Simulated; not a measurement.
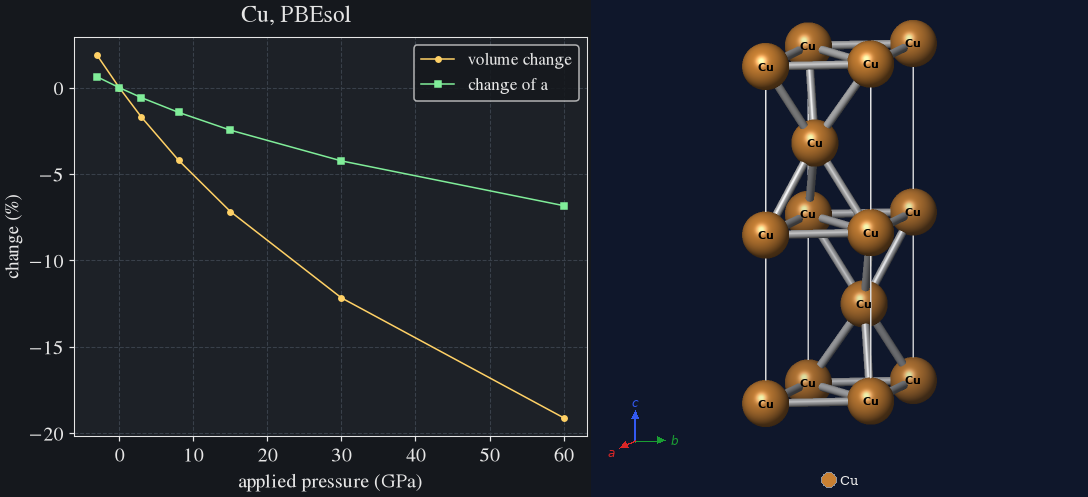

The figure shows the volume change and change of a against applied pressure for Cu, space group P6_3/mmc (No. 194). The conventional cell is drawn beside the plot.

Starting cell:
```
CELL_PARAMETERS angstrom
2.51980 0.00000 0.00000
-1.25990 2.18220 0.00000
0.00000 0.00000 8.23530
ATOMIC_POSITIONS crystal
Cu 0.00000 0.00000 0.00000
Cu 0.33333 0.66667 0.25000
Cu 0.00000 0.00000 0.50000
Cu 0.66667 0.33333 0.75000
```

How it was computed, with an electronic-structure code: volume, enthalpy and cell of a crystal along a series of hydrostatic pressures at zero temperature, keeping its symmetry; changes are against the given cell; the k mesh follows the cell and the gap; plane waves with PAW datasets, Γ-centred k mesh. Level: PBEsol, no spin polarisation.

- wave cutoff: 420 eV
- occupations: Gaussian
- k mesh at zero pressure: 18×18×6
- smearing width at zero pressure: 0.1 eV

The change of b equals the change of a.

> Read off the course of the volume change.

It falls from 1.88 % at applied pressure −3 GPa to −19.11 % at 60 GPa.

> Read off the course of the change of a.

It falls from 0.63 % at applied pressure −3 GPa to −6.83 % at 60 GPa.

Limits of the calculation: far from the equilibrium volume.

The computed values:

```tsv
applied pressure (GPa)	volume change (%)	change of a (%)
-3	1.88	0.63
0	0.00	0.00
3	-1.71	-0.58
8	-4.20	-1.43
15	-7.17	-2.46
30	-12.17	-4.24
60	-19.11	-6.83
```

Timing: 7 timed runs behind this (inputs of 4 atoms) needed 28 to 94 s of wall time each (median 62 s), on one thread of AMD EPYC 9R45 (Zen 5) or Arm Neoverse V2. For example: PBEsol cell relaxation, 28 s. Launch command: `dft run input.yaml --threads 1 --pin off --max-ram 2560MiB --backend cpu --events-out ev --progress --plain --runs-dir out`. The hosts were shared, and the program was a development build.
